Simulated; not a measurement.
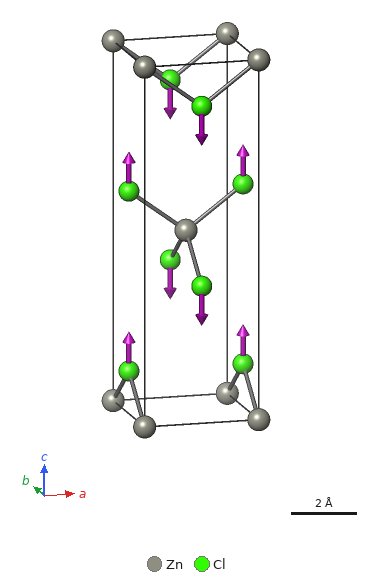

One vibrational mode of a crystal of ZnCl2 at the zone centre. The purple arrows are the displacements of the atoms (eigenvector over the root of the mass), of arbitrary overall length and sign. The picture is a ball-and-stick view of the cell of the calculation, seen slightly off an axis.

All numbers below come from an electronic-structure code, DFT PBEsol, scalar-relativistic, plane waves, PAW.

Input
```yaml
crystal:
  lattice:
    - [3.6455185284, 0.0, 0.0]
    - [0.0, 3.6455185284, 0.0]
    - [0.0, 0.0, 11.3897061345]
  atoms:
    - { symbol: Zn, position: [0.0, 0.0, 0.0] }
    - { symbol: Zn, position: [0.5, 0.5, 0.5] }
    - { symbol: Cl, position: [0.0, 0.5, 0.1187589259] }
    - { symbol: Cl, position: [0.0, 0.5, 0.6187589259] }
    - { symbol: Cl, position: [0.5, 0.0, 0.3812410741] }
    - { symbol: Cl, position: [0.5, 0.0, 0.8812410741] }
basis:
  ecutwfc: 420
kpoints:
  mp_grid: { grid: [6, 6, 2] }
hamiltonian:
  xc: pbesol
scf:
  occupations: { method: gaussian, width: 0.05 }
output:
  eigenvalues: true
phonons:
  method: fd
  supercell: [1, 1, 1]
  amplitude: 0.02
  eigenvectors: true
  dielectric: false
```

Run as
```bash
dft run input.yaml --threads 2 --pin off --max-ram 5120MiB --backend cpu --events-out ev --progress --plain --runs-dir out
```

Frequencies are those without the non-analytic (LO–TO) term.

**Describe the mode and give its frequency.**

This is the A₁g mode at 241 cm⁻¹, optical level 6 of 10, counted from below, Raman-active by symmetry. The Zn atoms stay at rest; all motion is along c; atoms of one kind move against one another, with no net shift of their sublattice.

Run time: the PBEsol phonon run behind this took 18 s of wall time on 2 threads of Intel Xeon Platinum 8488C (Sapphire Rapids), with a peak memory of 0.55 GiB. The host was shared, so the time is rough. The program was a development build.
